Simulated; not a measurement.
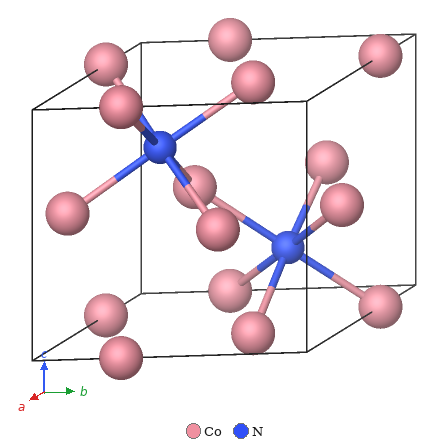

System: Co₃N, space group P6_322 (No. 182). The picture shows the conventional cell.

The given structure:
```cif
data_structure
_symmetry_space_group_name_H-M 'P 1'
_symmetry_Int_Tables_number 1
_cell_length_a 4.5417
_cell_length_b 4.5417
_cell_length_c 4.2755
_cell_angle_alpha 90.000
_cell_angle_beta 90.000
_cell_angle_gamma 120.000
_cell_volume 76.38
loop_
_atom_site_label
_atom_site_type_symbol
_atom_site_fract_x
_atom_site_fract_y
_atom_site_fract_z
_atom_site_occupancy
Co1 Co 0.32365 0.00000 0.00000 1
Co2 Co 0.67635 0.67635 0.00000 1
Co3 Co 0.67635 0.00000 0.50000 1
Co4 Co 0.00000 0.32365 0.00000 1
Co5 Co 0.32365 0.32365 0.50000 1
Co6 Co 0.00000 0.67635 0.50000 1
N1 N 0.33333 0.66667 0.25000 1
N2 N 0.66667 0.33333 0.75000 1
```

Method: plane-wave DFT, collinear spins; energies at scaled volumes of the given cell, shape and fractions fixed, counted from the fit's minimum, third-order Birch-Murnaghan fit. Level: PBE, collinear spin.

| setting | value |
| --- | --- |
| k mesh | 7×7×6 |
| occupations | Fermi–Dirac |
| smearing width | 0.05 eV |
| potentials | built-in PAW |
| wave cutoff | 420 eV |
| density cutoff | 1680 eV |

Predict the energy and pressure against volume. The volume takes the values 8.97, 9.16, 9.36, 9.55, 9.74, 9.93, 10.12 Å³/atom.

A third-order Birch–Murnaghan fit gives V0 = 9.62 Å³/atom, B0 = 238 GPa and B′ = 4.4. The energy is 36.25 meV/atom at volume 8.97 Å³/atom and 17.69 meV/atom at 10.12 Å³/atom; the lowest computed point is at volume 9.55 Å³/atom (0.40 meV/atom). The pressure falls from 19.24 GPa at volume 8.97 Å³/atom to −10.76 GPa at 10.12 Å³/atom, and changes sign near 9.62 Å³/atom.

```csv
volume (Å³/atom),energy (meV/atom),pressure (GPa)
8.97,36.25,19.24
9.16,17.28,12.73
9.36,5.59,6.99
9.55,0.40,1.82
9.74,1.06,-2.86
9.93,7.03,-7.05
10.12,17.69,-10.76
```

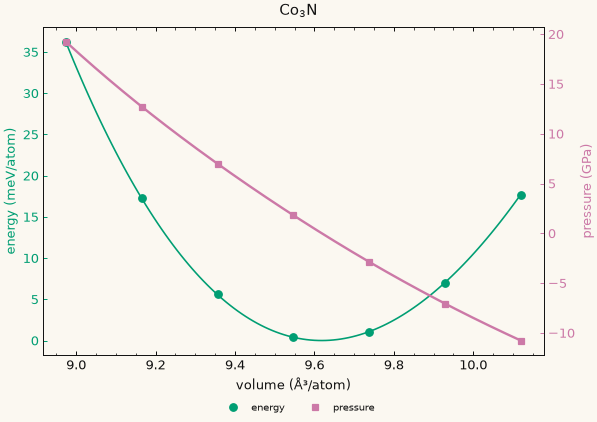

Note: the atomic fractions, and in a volume scan the shape, are frozen while scaling, which makes layered, chain and framework solids too stiff.

The PBE equation of state behind this (8 atoms in its input) took 91 s (wall time) on 4 threads of Intel Xeon Platinum 8375C (Ice Lake). The host was shared, so the time is rough. The program was a development build.
